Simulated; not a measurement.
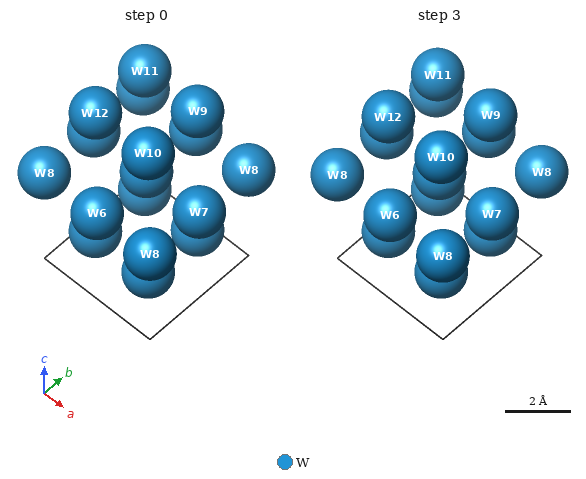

The structure of a slab of composition W (cut from the Im-3m phase) before (left) and after (right) a constrained relaxation, at one scale.

A spheres-only model of the cell of the calculation, outlined in the plane, without the vacuum, seen from a free direction.

Case: clean slab, lower planes held. The slab is the (1 1 0) face of W. 4 atoms are held fixed.

Level of theory: DFT PBE, scalar-relativistic, plane waves, PAW.

Input file:
```yaml
crystal:
  lattice:
    - [5.5140853216, 0.0, 0.0]
    - [-1.8380284405, 5.1987294973, 0.0]
    - [0.0, 0.0, 20.502231812]
  atoms:
    - { symbol: W, position: [0.25, 0.25, 0.3902014216] }
    - { symbol: W, position: [0.25, 0.75, 0.3902014216] }
    - { symbol: W, position: [0.75, 0.25, 0.3902014216] }
    - { symbol: W, position: [0.75, 0.75, 0.3902014216] }
    - { symbol: W, position: [0.5, 0.5, 0.5] }
    - { symbol: W, position: [0.5, 0.0, 0.5] }
    - { symbol: W, position: [0.0, 0.5, 0.5] }
    - { symbol: W, position: [0.0, 0.0, 0.5] }
    - { symbol: W, position: [0.75, 0.75, 0.6097985784] }
    - { symbol: W, position: [0.75, 0.25, 0.6097985784] }
    - { symbol: W, position: [0.25, 0.75, 0.6097985784] }
    - { symbol: W, position: [0.25, 0.25, 0.6097985784] }
basis:
  ecutwfc: 420
kpoints:
  mp_grid: { grid: [4, 4, 1] }
hamiltonian:
  xc: pbe
scf:
  occupations: { method: gaussian, width: 0.1 }
output:
  forces: true
  eigenvalues: true
  write_density: true
  write_potential: true
  elf: true
  volumetric_format: npy
relax:
  adjacent_minimum: "off"
  f_tol: 0.03
  max_steps: 70
  constraints: [{ sites: [0, 1, 2, 3] }]
efield:
  axis: 3
  dipole_correction: true
  ramp_width: 0.04
```

Run as
```bash
dft run input.yaml --threads 4 --pin off --max-ram 10240MiB --backend cpu --events-out ev --progress --plain --runs-dir out
```

> Describe what moved and what it gained.

After 3 geometry steps the energy has fallen by 0.183 eV per cell of the calculation. Largest force component: 0.62 eV/Å at the start, 0.0064 eV/Å at the end. The largest moves, 0.14 Å, are those of W9, W10, W11 and W12. W9 goes along the normal (−c). The lattice vectors keep their values. Some distances before and after: W1–W5 2.757 → 2.699 Å, W1–W6 3.184 → 3.133 Å.

Timing: a run of the PBE relaxation behind this (12 atoms in its input) needed 49 s of wall time on 4 threads of Arm Neoverse V1, with a peak memory of 1.5 GiB. The host was shared with other jobs. The program was a development build.
